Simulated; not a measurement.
This input was run:

```yaml
crystal:
  lattice:
    - [3.188725, 0.0, 0.0]
    - [0.0, 3.188725, 0.0]
    - [0.0, 0.0, 3.309863]
  atoms:
    - { symbol: Au, position: [0.0, 0.0, 0.0] }
    - { symbol: Mn, position: [0.5, 0.5, 0.5], spin: 4.0 }
hamiltonian:
  xc: pbesol
  pseudopotentials: { kind: paw }
magnetization:
  spin_polarized: true
kpoints:
  mp_grid: { grid: [8, 8, 8] }
  band_path:
    path:
      - [[0.0, 0.0, 0.0], [0.0, 0.5, 0.0], [0.5, 0.5, 0.0], [0.0, 0.0, 0.0], [0.0, 0.0, 0.5], [0.0, 0.5, 0.5], [0.5, 0.5, 0.5], [0.0, 0.0, 0.5]]
      - [[0.0, 0.5, 0.0], [0.0, 0.5, 0.5]]
      - [[0.5, 0.5, 0.0], [0.5, 0.5, 0.5]]
    npoints: 14
scf:
  occupations: { method: fermi_dirac, width: 0.05 }
  n_extra_bands: 6
output:
  forces: true
  stress: true
  eigenvalues: true
  fatbands: true
```

System: MnAu, space group P4/mmm (No. 123), 2 atoms in the cell.

Method: PBEsol, built-in PAW, collinear spin, ferromagnetic start, no spin-orbit coupling, 8×8×8 k mesh, 420 eV cutoff, Fermi-Dirac smearing of 0.05 eV.

What does the calculation give for the electronic structure? The path is Γ–X–M–Γ–Z–R–A–Z|X–R|M–A.

A metal: 2 spin-up and 2 spin-down bands cross the Fermi level along this path. Bands cross the Fermi level on every line of the path. At A the nearest levels lie 1.15 eV below and 2.13 eV above the Fermi level.

The run ends ferromagnetic, with 4.11 μB a cell. Spin-orbit coupling is left out, which matters for Au. The magnetic state is the one that this start led to; another may lie lower. The PAW data sets were made with another functional. The cell is at −8 GPa in this functional. The cell comes from a database of computed structures, and whether it is the stable form of this composition wasn't checked.

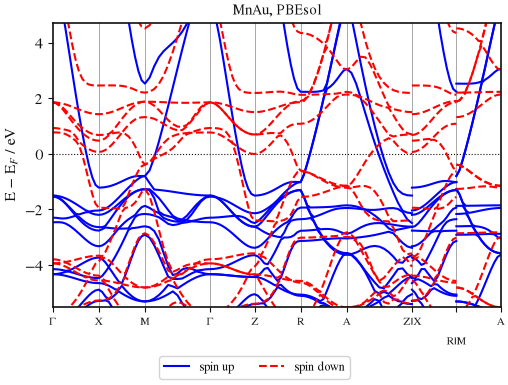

Band structure. Energies are counted from the Fermi level.

The PBEsol band structure behind this (2 atoms in its input) needed 9.4 s of wall time on 2 threads of Arm Neoverse V1, with a peak memory of 0.38 GiB. The command was `dft run input.yaml --threads 2 --pin off --max-ram 5632MiB --backend cpu --events-out ev --progress --plain --runs-dir out`. The host was shared with other jobs. The program was a development build.
